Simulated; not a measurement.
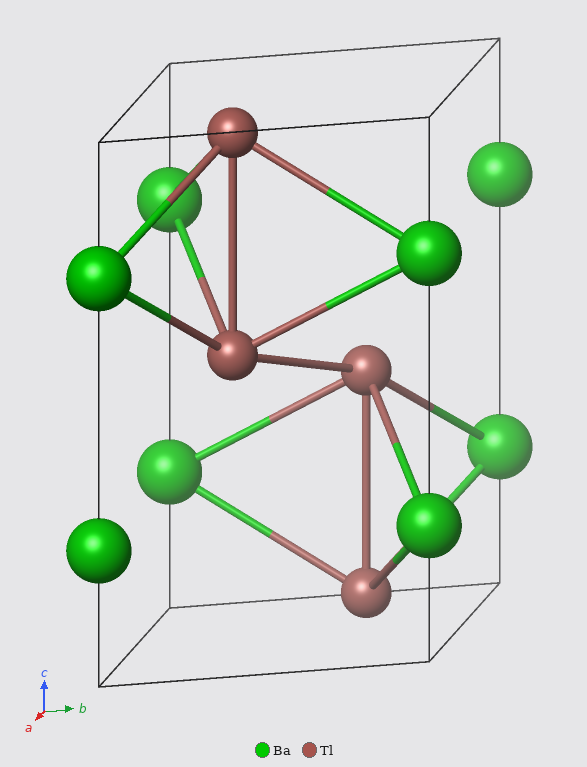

The image is a ball-and-stick drawing of a crystal, viewed slightly off an axis. The conventional unit cell is drawn as a box.

Bonds shown: Ba–Tl up to 3.99 Å, Tl–Tl up to 3.54 Å (cut-off distances).

What composition does the cell have?

Answer. BaTl₂. The cell holds 2 Ba, 4 Tl, counting shared atoms by their share.

Identify the Bravais lattice.

Answer. Primitive hexagonal.

What space-group symmetry does the structure have?

Answer. P6_3/mmc (No. 194), with Ba on 2b and Tl on 4f.

The structure was taken from a structure listed in the Materials Project. The final geometry of a relaxation with the program, DFT PBE, scalar-relativistic, plane waves, PAW is shown.

The PBE cell relaxation behind this (6 atoms in its input) needed 2.1 min on one thread of Intel Xeon 6975P-C (Granite Rapids), with a peak memory of 0.82 GiB. The host was shared, so the time is rough. The program was a development build.
